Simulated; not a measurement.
Run report: Zn$_{8}$WO$_{8}$, nudged elastic band (part 1 of 3)

Zn$_{8}$WO$_{8}$ (slab, 17 atoms in the cell), computed with DFT PBE, scalar-relativistic, plane waves, PAW, PAW set soft_1, no spin polarisation.

The structure derives from an entry of the Crystallography Open Database. The input holds or restrains some coordinates. It belongs to a series of runs on one base structure; here: band between the two ends. Figures and captions count atoms from 1; the log counts them from 0 in places.

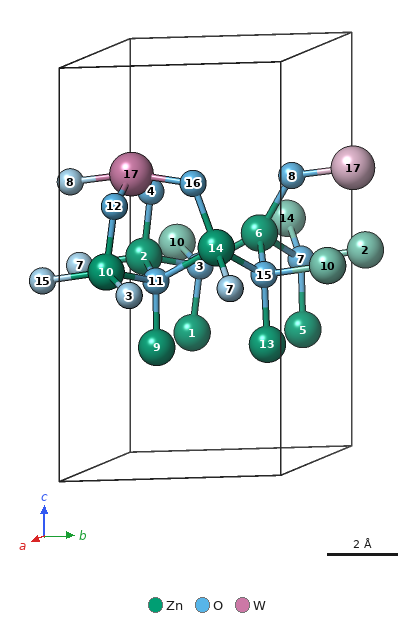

The starting structure (ball-and-stick view of the cell of the calculation, with the vacuum cut short, seen slightly off an axis; neighbours outside the cell are drawn fainter; atoms are numbered from 1 in the order of the input). An atom can appear more than once, as a periodic image.

**Key numbers**

```json
{"quantity": "outcome", "value": "converged under the restraints of the input"}
{"quantity": "highest image above the start", "value": "1.578 eV"}
{"quantity": "highest image above the end", "value": "1.578 eV"}
{"quantity": "electrons treated", "value": "158"}
{"quantity": "hardware", "value": "4 threads of Arm Neoverse V1, 24 GiB of memory available, shared host"}
{"quantity": "wall time", "value": "76 min (CPU time 4.2 h)"}
{"quantity": "peak memory", "value": "3.6 GiB"}
```

**Remarks**

Spin–orbit coupling is left out, which matters for W.

**Input**
```yaml
crystal:
  lattice:
    - [6.4988, 0.0, 0.0]
    - [-3.2494, 5.628126, 0.0]
    - [0.0, 0.0, 16.590272]
  atoms:
    - { symbol: Zn, position: [0.1666667, 0.3333333, 0.0602763] }
    - { symbol: Zn, position: [0.31533256, 0.1631393, 0.20348492] }
    - { symbol: O, position: [0.18799644, 0.37599185, 0.17743434] }
    - { symbol: O, position: [0.34556818, 0.20384277, 0.31803188] }
    - { symbol: Zn, position: [0.1666667, 0.8333333, 0.0602763] }
    - { symbol: Zn, position: [0.34753824, 0.69506737, 0.23984908] }
    - { symbol: O, position: [0.14798974, 0.81936492, 0.1825601] }
    - { symbol: O, position: [0.4345356, 0.86906927, 0.34295012] }
    - { symbol: Zn, position: [0.6666667, 0.3333333, 0.0602763] }
    - { symbol: Zn, position: [0.84780928, 0.1631424, 0.20348585] }
    - { symbol: O, position: [0.66436968, 0.32874268, 0.17609826] }
    - { symbol: O, position: [0.85826326, 0.20384403, 0.3180335] }
    - { symbol: Zn, position: [0.6666667, 0.8333333, 0.0602763] }
    - { symbol: Zn, position: [0.82685606, 0.65371038, 0.23921223] }
    - { symbol: O, position: [0.6713786, 0.81936925, 0.1825598] }
    - { symbol: O, position: [0.76427138, 0.52856585, 0.34985007] }
    - { symbol: W, position: [0.59886805, 0.19774843, 0.36134363] }
basis:
  ecutwfc: 420.0
kpoints:
  mp_grid: { grid: [3, 3, 1] }
hamiltonian:
  xc: pbe
  pseudopotentials: { kind: paw, paw: { folder: soft_1 } }
scf:
  occupations: { method: gaussian, width: 0.05 }
  lower_state_search: "off"
neb:
  images: 7
  f_tol: 0.05
  initial_path: linear
  max_iterations: 46
  constraints: [{ sites: [0, 4, 8, 12] }]
  final_atoms:
    - { symbol: Zn, position: [0.1666667, 0.3333333, 0.0602763] }
    - { symbol: Zn, position: [0.34753824, 0.19506736, 0.23984908] }
    - { symbol: O, position: [0.14798974, 0.31936491, 0.1825601] }
    - { symbol: O, position: [0.4345356, 0.36906926, 0.34295012] }
    - { symbol: Zn, position: [0.1666667, 0.8333333, 0.0602763] }
    - { symbol: Zn, position: [0.31533256, 0.66313929, 0.20348492] }
    - { symbol: O, position: [0.18799644, 0.87599184, 0.17743434] }
    - { symbol: O, position: [0.34556818, 0.70384276, 0.31803188] }
    - { symbol: Zn, position: [0.6666667, 0.3333333, 0.0602763] }
    - { symbol: Zn, position: [0.82685606, 0.15371037, 0.23921223] }
    - { symbol: O, position: [0.6713786, 0.31936924, 0.1825598] }
    - { symbol: O, position: [0.76427138, 0.02856584, 0.34985007] }
    - { symbol: Zn, position: [0.6666667, 0.8333333, 0.0602763] }
    - { symbol: Zn, position: [0.84780928, 0.66314239, 0.20348585] }
    - { symbol: O, position: [0.66436968, 0.82874267, 0.17609826] }
    - { symbol: O, position: [0.85826326, 0.70384402, 0.3180335] }
    - { symbol: W, position: [0.59886805, 0.69774842, 0.36134363] }
  order_check: true
```

Launch command:
```bash
dft run input.yaml --threads 4 --pin off --max-ram 10240MiB --backend cpu --events-out ev --progress --plain --runs-dir out
```

**What the program printed**
```
Warning: neb: disabling space-group detection — the band's intermediate images generally break the endpoint symmetry, so no spatial operation reduces the k-mesh or symmetrises the density, except that a semilocal band can use its path's symmetry ahead of convergence; time reversal is kept, so that k and −k are solved as one point where they differ and the mesh holds both, and exact exchange and, on two spinor components, a DFT+U term hold to it where the run has them: on two components no moment then forms, and a state that bears one, which a typed moment (crystal.atoms[].spin; refused beside efield: under a hybrid functional) reaches, can lie lower, under hf by electronvolts; crystal.symmetry.detect: false (a key that needs symmetry detection or time reversal refuses this as the deck is read) with time_reversal: false beside it drops time reversal too
Engine: dft, aarch64-unknown-linux-gnu
Pseudopotentials: kind: paw
Pseudopotential: Zn, paw, valence charge 12, recommended cutoff 420 eV (normal), [file]
Pseudopotential: O, paw, valence charge 6, recommended cutoff 420 eV (normal), [file]
Pseudopotential: W, paw, valence charge 14, recommended cutoff 420 eV (normal), [file]
Functional definition: PBE
  parameter kappa = 0.804
  parameter beta = 0.06672455060314922
  exchange = pbe_x(kappa = kappa, mu = beta*pi^2/3)
  correlation = pbe_c(beta = beta)
parallel-image band execution: 4 concurrent image workers
NEB image 0
Crystal: 17 atoms, lattice volume = 606.807 Å³
Basis set: ecut = 420 eV, 11839 PW (Γ), exchange–correlation on 90×90×240 points (8 copies of the dense FFT grid, shifted against one another)
Bands: 96, of which v1, the nominal top of the filled ones, is band 79 counted from 1 (78 counted from 0)
Symmetry: 1 space group operations
k-points: 5 of 9 (time reversal used)
Non-local potential: Zn, projectors of the file, l = 0: 2, l = 1: 2, l = 2: 3, l = 3: 1
Non-local potential: O, projectors of the file, l = 0: 2, l = 1: 2, l = 2: 1
Non-local potential: W, projectors of the file, l = 0: 3, l = 1: 2, l = 2: 2, l = 3: 1
PAW form: soft (Blöchl's): semilocal exchange-correlation on the pseudo side does not see the compensation charge
PAW one-centre angular grid: Zn, 590 points (default); XC on 64 Gauss nodes
PAW one-centre angular grid: O, 110 points (default); XC on 64 Gauss nodes
PAW one-centre angular grid: W, 590 points (default); XC on 64 Gauss nodes
Initial density: superposition of atomic densities (neutral atoms: chi_scale 0, normalization atom)
Initial wavefunctions: pseudopotential atomic-orbital guess
Functional: x = pbe(κ = 0.804, μ = 0.2195149727645171), c = pbe(β = 0.06672455060314922)
SCF iter   1: F=—  HF=-41489.978691 eV  |F-HF|=—  |Δ(HF+E_count)|=         —  Δρ=9.71e-2  dr2=8.33e1  ethr=3.10e-3  ⟨swp⟩=7.2  Hψ=2184  notcnv=0  defer=14
preconditioner: auto → LDOS  [insulator: Δε(μ)=0.089 eV  Ē_g=10.584 eV  σ=0.050 eV  W_gap=0.51  n_scr=94 (ndim 8)  ℏωp=18.5 eV  f_vac=0.539  D(μ)=6.05/eV (n_scr^D=24)  ε∞_Penn≈4.0  β→1.0]
SCF iter   2: F=—  HF=-41518.403989 eV  |F-HF|=—  |Δ(HF+E_count)|=    2.84e1  Δρ=2.10e-1  dr2=3.73e2  ethr=3.10e-3  ⟨swp⟩=5.6  Hψ=1688  notcnv=0  defer=50  recentre
SCF iter   3: F=—  HF=-41475.501205 eV  |F-HF|=—  |Δ(HF+E_count)|=    4.29e1  Δρ=4.29e-2  dr2=1.82e1  ethr=3.10e-3  ⟨swp⟩=4.0  Hψ=1442  notcnv=0  defer=43
SCF iter   4: F=—  HF=-41473.168928 eV  |F-HF|=—  |Δ(HF+E_count)|=    2.33e0  Δρ=2.80e-2  dr2=7.04e0  ethr=3.10e-3  ⟨swp⟩=3.0  Hψ=969  notcnv=0  defer=46
SCF iter   5: F=—  HF=-41472.315871 eV  |F-HF|=—  |Δ(HF+E_count)|=   8.53e-1  Δρ=1.65e-2  dr2=3.76e0  ethr=3.10e-3  ⟨swp⟩=2.6  Hψ=632  notcnv=0  defer=41
SCF iter   6: F=—  HF=-41471.828997 eV  |F-HF|=—  |Δ(HF+E_count)|=   4.87e-1  Δρ=1.13e-2  dr2=1.50e0  ethr=2.38e-3  ⟨swp⟩=2.4  Hψ=541  notcnv=0  defer=41
SCF iter   7: F=—  HF=-41471.825201 eV  |F-HF|=—  |Δ(HF+E_count)|=   3.80e-3  Δρ=1.45e-2  dr2=1.56e0  ethr=9.47e-4  ⟨swp⟩=2.8  Hψ=964  notcnv=0  defer=42
SCF iter   8: F=—  HF=-41471.635300 eV  |F-HF|=—  |Δ(HF+E_count)|=   1.90e-1  Δρ=4.64e-3  dr2=3.12e-1  ethr=9.47e-4  ⟨swp⟩=2.0  Hψ=949  notcnv=0  defer=41
SCF iter   9: F=—  HF=-41471.620182 eV  |F-HF|=—  |Δ(HF+E_count)|=   1.51e-2  Δρ=2.28e-3  dr2=1.05e-1  ethr=1.98e-4  ⟨swp⟩=2.6  Hψ=491  notcnv=0  defer=41
SCF iter  10: F=—  HF=-41471.612286 eV  |F-HF|=—  |Δ(HF+E_count)|=   7.90e-3  Δρ=1.16e-3  dr2=2.30e-2  ethr=6.67e-5  ⟨swp⟩=2.0  Hψ=468  notcnv=0  defer=41
SCF iter  11: F=—  HF=-41471.612520 eV  |F-HF|=—  |Δ(HF+E_count)|=   2.34e-4  Δρ=8.72e-4  dr2=4.99e-3  ethr=1.46e-5  ⟨swp⟩=2.0  Hψ=772  notcnv=0  defer=41
SCF iter  12: F=—  HF=-41471.611588 eV  |F-HF|=—  |Δ(HF+E_count)|=   9.33e-4  Δρ=2.94e-4  dr2=7.21e-4  ethr=3.16e-6  ⟨swp⟩=2.0  Hψ=758  notcnv=0  defer=41
SCF iter  13: F=—  HF=-41471.611669 eV  |F-HF|=—  |Δ(HF+E_count)|=   8.19e-5  Δρ=1.69e-4  dr2=4.26e-4  ethr=4.56e-7  ⟨swp⟩=2.0  Hψ=783  notcnv=0  defer=41
SCF iter  14: F=—  HF=-41471.611668 eV  |F-HF|=—  |Δ(HF+E_count)|=   1.31e-6  Δρ=1.02e-4  dr2=1.09e-4  ethr=2.70e-7  ⟨swp⟩=2.4  Hψ=778  notcnv=0  defer=41
SCF iter  15: F=—  HF=-41471.611667 eV  |F-HF|=—  |Δ(HF+E_count)|=   1.41e-6  Δρ=6.67e-5  dr2=5.66e-5  ethr=6.91e-8  ⟨swp⟩=2.8  Hψ=817  notcnv=0  defer=41
SCF iter  16: F=—  HF=-41471.611473 eV  |F-HF|=—  |Δ(HF+E_count)|=   1.94e-4  Δρ=6.07e-5  dr2=5.76e-5  ethr=3.58e-8  ⟨swp⟩=3.0  Hψ=788  notcnv=0  defer=41
SCF iter  17: F=—  HF=-41471.611470 eV  |F-HF|=—  |Δ(HF+E_count)|=   3.14e-6  Δρ=3.51e-5  dr2=2.48e-5  ethr=3.58e-8  ⟨swp⟩=2.4  Hψ=783  notcnv=0  defer=41
SCF iter  18: F=—  HF=-41471.611471 eV  |F-HF|=—  |Δ(HF+E_count)|=   1.54e-6  Δρ=4.52e-5  dr2=2.10e-5  ethr=1.57e-8  ⟨swp⟩=2.0  Hψ=784  notcnv=0  defer=41
SCF iter  19: F=—  HF=-41471.611467 eV  |F-HF|=—  |Δ(HF+E_count)|=   3.90e-6  Δρ=2.24e-5  dr2=7.55e-6  ethr=1.33e-8  ⟨swp⟩=2.0  Hψ=788  notcnv=0  defer=41
SCF iter  20: F=—  HF=-41471.611468 eV  |F-HF|=—  |Δ(HF+E_count)|=   3.79e-7  Δρ=1.92e-5  dr2=6.04e-6  ethr=4.78e-9  ⟨swp⟩=2.6  Hψ=725  notcnv=0  defer=41
SCF iter  21: F=—  HF=-41471.611469 eV  |F-HF|=—  |Δ(HF+E_count)|=   6.56e-7  Δρ=9.94e-6  dr2=1.08e-6  ethr=3.83e-9  ⟨swp⟩=2.2  Hψ=773  notcnv=0  defer=41
SCF iter  22: F=—  HF=-41471.611469 eV  |F-HF|=—  |Δ(HF+E_count)|=   2.87e-7  Δρ=6.01e-6  dr2=3.24e-7  ethr=6.82e-10  ⟨swp⟩=2.2  Hψ=757  notcnv=0  defer=41
SCF iter  23: F=—  HF=-41471.611469 eV  |F-HF|=—  |Δ(HF+E_count)|=   1.80e-7  Δρ=3.65e-6  dr2=1.07e-7  ethr=2.05e-10  ⟨swp⟩=2.4  Hψ=784  notcnv=0  defer=41
SCF iter  24: F=-41471.611469 eV  HF=-41471.611469 eV  |F-HF|=1.32e-8  |Δ(HF+E_count)|=   1.04e-7  Δρ=2.23e-6  dr2=4.47e-8  ethr=6.33e-11  ⟨swp⟩=4.0  Hψ=1503  notcnv=0
SCF 1 converged in 24 iterations: F = -41471.611469 eV  dr2 = 4.47e-8
  greatest PAW one-centre occupation: 0.999 electrons in one spin orbital (limit 2), on the W atom at site 16 (counted from 0), in its partial waves of l = 0
NSCF: frozen V_eff on 5 k-points
NEB image 8
SCF iter   1: F=—  HF=-41489.978014 eV  |F-HF|=—  |Δ(HF+E_count)|=         —  Δρ=9.71e-2  dr2=8.33e1  ethr=3.10e-3  ⟨swp⟩=7.2  Hψ=2165  notcnv=0  defer=14
preconditioner: auto → LDOS  [insulator: Δε(μ)=0.089 eV  Ē_g=10.585 eV  σ=0.050 eV  W_gap=0.51  n_scr=94 (ndim 8)  ℏωp=18.5 eV  f_vac=0.539  D(μ)=6.05/eV (n_scr^D=24)  ε∞_Penn≈4.0  β→1.0]
[...]
NSCF: frozen V_eff on 5 k-points
NEB end point (image 0): max|allowed force component| = 1.586e-2 eV/Å (the criterion of neb.relax_end_points is 1.000e-2)
NEB end point (image 8): max|allowed force component| = 1.584e-2 eV/Å (the criterion of neb.relax_end_points is 1.000e-2)
NEB image 1
preconditioner: auto → LDOS  [insulator: Δε(μ)=0.224 eV  Ē_g=10.658 eV  σ=0.050 eV  W_gap=0.51  n_scr=94 (ndim 8)  ℏωp=18.5 eV  f_vac=0.538  D(μ)=5.50/eV (n_scr^D=24)  ε∞_Penn≈4.0  β→1.0]
  greatest PAW one-centre occupation: 1.000 electrons in one spin orbital (limit 2), on the W atom at site 16 (counted from 0), in its partial waves of l = 0
NEB image 2
preconditioner: auto → LDOS  [insulator: Δε(μ)=0.462 eV  Ē_g=10.759 eV  σ=0.050 eV  W_gap=0.53  n_scr=94 (ndim 8)  ℏωp=18.5 eV  f_vac=0.536  D(μ)=6.13/eV (n_scr^D=36)  ε∞_Penn≈3.9  β→1.0]
NEB image 3
preconditioner: auto → LDOS  [insulator: Δε(μ)=0.618 eV  Ē_g=10.780 eV  σ=0.050 eV  W_gap=0.58  n_scr=94 (ndim 8)  ℏωp=18.5 eV  f_vac=0.534  D(μ)=7.11/eV (n_scr^D=36)  ε∞_Penn≈3.9  β→1.0]
NEB image 4
preconditioner: auto → LDOS  [insulator: Δε(μ)=0.256 eV  Ē_g=10.777 eV  σ=0.050 eV  W_gap=0.66  n_scr=94 (ndim 8)  ℏωp=18.5 eV  f_vac=0.534  D(μ)=8.27/eV (n_scr^D=38)  ε∞_Penn≈3.9  β→1.0]
  greatest PAW one-centre occupation: 1.000 electrons in one spin orbital (limit 2), on the W atom at site 16 (counted from 0), in its partial waves of l = 1
NEB image 5
preconditioner: auto → LDOS  [insulator: Δε(μ)=0.698 eV  Ē_g=10.775 eV  σ=0.050 eV  W_gap=0.67  n_scr=94 (ndim 8)  ℏωp=18.5 eV  f_vac=0.534  D(μ)=8.56/eV (n_scr^D=50)  ε∞_Penn≈3.9  β→1.0]
NEB image 6
preconditioner: auto → LDOS  [insulator: Δε(μ)=0.549 eV  Ē_g=10.741 eV  σ=0.050 eV  W_gap=0.65  n_scr=94 (ndim 8)  ℏωp=18.5 eV  f_vac=0.535  D(μ)=8.51/eV (n_scr^D=50)  ε∞_Penn≈4.0  β→1.0]
NEB image 7
preconditioner: auto → LDOS  [insulator: Δε(μ)=0.278 eV  Ē_g=10.649 eV  σ=0.050 eV  W_gap=0.60  n_scr=94 (ndim 8)  ℏωp=18.5 eV  f_vac=0.537  D(μ)=7.57/eV (n_scr^D=36)  ε∞_Penn≈4.0  β→1.0]
NEB iter   1: max|band force component| = 5.936e1 eV/Å  barrier→ = 26.8589 eV  barrier← = 26.8589 eV  Δτ_max = 0.2000 Å  (219 SCF iters)
NEB image 1
Initial density: handed on by an earlier stage of this run
Initial wavefunctions: those handed on with the density
preconditioner: auto → LDOS  [insulator: Δε(μ)=0.086 eV  Ē_g=9.993 eV  σ=0.050 eV  W_gap=0.75  n_scr=94 (ndim 8)  ℏωp=18.5 eV  f_vac=0.542  D(μ)=12.09/eV (n_scr^D=64)  ε∞_Penn≈4.4  β→1.0]
NEB image 2
preconditioner: auto → LDOS  [metal: Δε(μ)=0.036 eV  Ē_g=10.066 eV  σ=0.050 eV  W_gap=0.39  n_scr=94 (ndim 8)  ℏωp=18.5 eV  f_vac=0.537  D(μ)=14.12/eV (n_scr^D=82)  β→1.0]
NEB image 3
preconditioner: auto → LDOS  [metal: Δε(μ)=0.020 eV  Ē_g=9.920 eV  σ=0.050 eV  W_gap=0.22  n_scr=94 (ndim 8)  ℏωp=18.5 eV  f_vac=0.530  D(μ)=23.68/eV (n_scr^D=188)  β→1.0]
NEB image 4
preconditioner: auto → LDOS  [metal: Δε(μ)=0.003 eV  Ē_g=9.871 eV  σ=0.050 eV  W_gap=0.03  n_scr=94 (ndim 8)  ℏωp=18.5 eV  f_vac=0.528  D(μ)=25.83/eV (n_scr^D=212)  β→1.0]
NEB image 5
preconditioner: auto → LDOS  [metal: Δε(μ)=0.014 eV  Ē_g=9.903 eV  σ=0.050 eV  W_gap=0.15  n_scr=94 (ndim 8)  ℏωp=18.5 eV  f_vac=0.530  D(μ)=21.22/eV (n_scr^D=174)  β→1.0]
NEB image 6
preconditioner: auto → LDOS  [metal: Δε(μ)=0.016 eV  Ē_g=10.062 eV  σ=0.050 eV  W_gap=0.18  n_scr=94 (ndim 8)  ℏωp=18.5 eV  f_vac=0.537  D(μ)=24.30/eV (n_scr^D=188)  β→1.0]
NEB image 7
preconditioner: auto → LDOS  [insulator: Δε(μ)=0.061 eV  Ē_g=9.998 eV  σ=0.050 eV  W_gap=0.56  n_scr=94 (ndim 8)  ℏωp=18.5 eV  f_vac=0.542  D(μ)=15.60/eV (n_scr^D=94)  ε∞_Penn≈4.4  β→1.0]
NEB iter   2: max|band force component| = 1.096e1 eV/Å  barrier→ = 7.9521 eV  barrier← = 7.9521 eV  Δτ_max = 0.2000 Å  (135 SCF iters)
[... from here on the SCF iterations and repeated set-up lines of each step are left out, up to the last step ...]
NEB image 1
NEB image 2
NEB image 3
NEB image 4
NEB image 5
NEB image 6
NEB image 7
NEB iter   3: max|band force component| = 8.582e0 eV/Å  barrier→ = 6.2376 eV  barrier← = 6.2376 eV  Δτ_max = 0.2000 Å  (123 SCF iters)
NEB image 1
NEB image 2
NEB image 3
NEB image 4
NEB image 5
NEB image 6
NEB image 7
NEB iter   4: max|band force component| = 3.131e0 eV/Å  barrier→ = 4.7247 eV  barrier← = 4.7247 eV  Δτ_max = 0.2000 Å  (117 SCF iters)
NEB image 1
NEB image 2
NEB image 3
NEB image 4
NEB image 5
NEB image 6
NEB image 7
NEB iter   5: max|band force component| = 1.112e1 eV/Å  barrier→ = 3.4532 eV  barrier← = 3.4532 eV  Δτ_max = 0.1042 Å  (109 SCF iters)
NEB image 1
NEB image 2
NEB image 3
NEB image 4
NEB image 5
NEB image 6
NEB image 7
NEB iter   6: max|band force component| = 3.219e0 eV/Å  barrier→ = 2.5013 eV  barrier← = 2.5013 eV  Δτ_max = 0.2000 Å  (102 SCF iters)
NEB image 1
NEB image 2
NEB image 3
NEB image 4
NEB image 5
NEB image 6
NEB image 7
NEB iter   7: max|band force component| = 2.409e0 eV/Å  barrier→ = 1.7162 eV  barrier← = 1.7162 eV  Δτ_max = 0.1058 Å  (109 SCF iters)
NEB image 1
NEB image 2
NEB image 3
NEB image 4
NEB image 5
NEB image 6
NEB image 7
NEB iter   8: max|band force component| = 1.772e0 eV/Å  barrier→ = 1.6296 eV  barrier← = 1.6296 eV  Δτ_max = 0.1066 Å  (102 SCF iters)
NEB image 1
NEB image 2
NEB image 3
NEB image 4
NEB image 5
NEB image 6
NEB image 7
NEB iter   9: max|band force component| = 9.707e-1 eV/Å  barrier→ = 1.5970 eV  barrier← = 1.5970 eV  Δτ_max = 0.2000 Å  (100 SCF iters)
NEB image 1
NEB image 2
NEB image 3
NEB image 4
NEB image 5
NEB image 6
NEB image 7
NEB iter  10: max|band force component| = 5.269e-1 eV/Å  barrier→ = 1.6071 eV  barrier← = 1.6071 eV  Δτ_max = 0.2000 Å  (110 SCF iters)
NEB image 1
NEB image 2
NEB image 3
NEB image 4
NEB image 5
NEB image 6
NEB image 7
```
